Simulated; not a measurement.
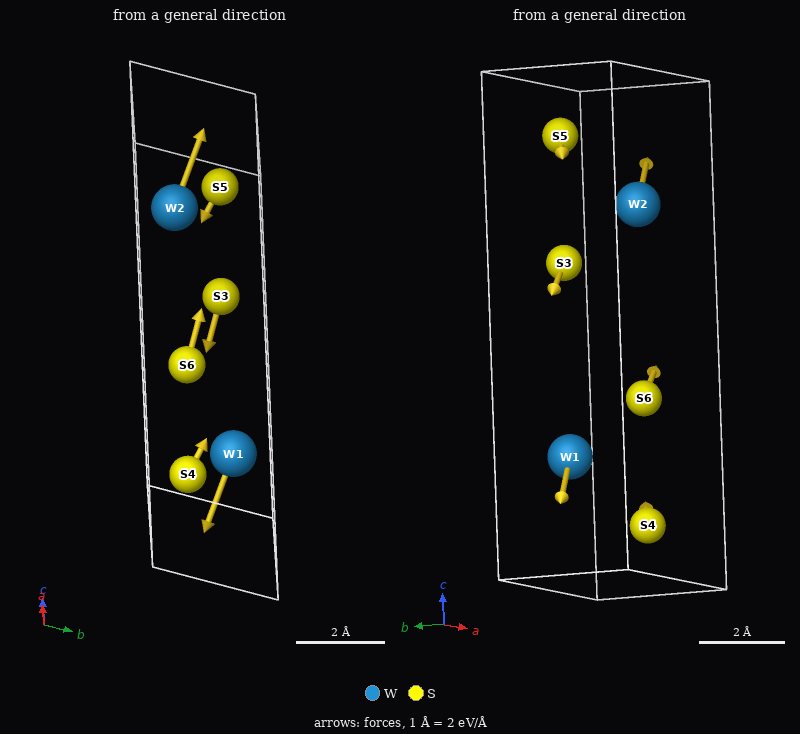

The image is a spheres-only drawing of a crystal, viewed from two general directions. Atoms at the boundary of the simulation cell (the box) are drawn once for each face, edge or corner they touch. The arrows are the computed forces on the atoms.

System: WS$_{2}$. The numbers come from DFT PBE, scalar-relativistic, plane waves, PAW, using a basis cut at 420 eV, k-mesh 12×12×4, Gaussian smearing of 0.02 eV, no spin polarisation.

Question: Would an optimiser stop at this geometry?

Answer: No. The atoms still feel forces of up to about 2.9 eV/Å, far above a usual threshold of 0.01 to 0.03 eV/Å.

Question: Which atom is pushed hardest?

Answer: W1 and W2, about 2.9 eV/Å.

Question: Mean force by element?

Answer: Mean magnitudes: about W 2.9 eV/Å, S 1.5 eV/Å.

Its origin is a structure as deposited in the Crystallography Open Database. The cell was then strained or its atoms displaced on purpose. It was the input of a calculation with the program.

The PBE single point behind this (6 atoms in its input) took 34 s of wall time on one thread (processor not recorded). The program was a development build.
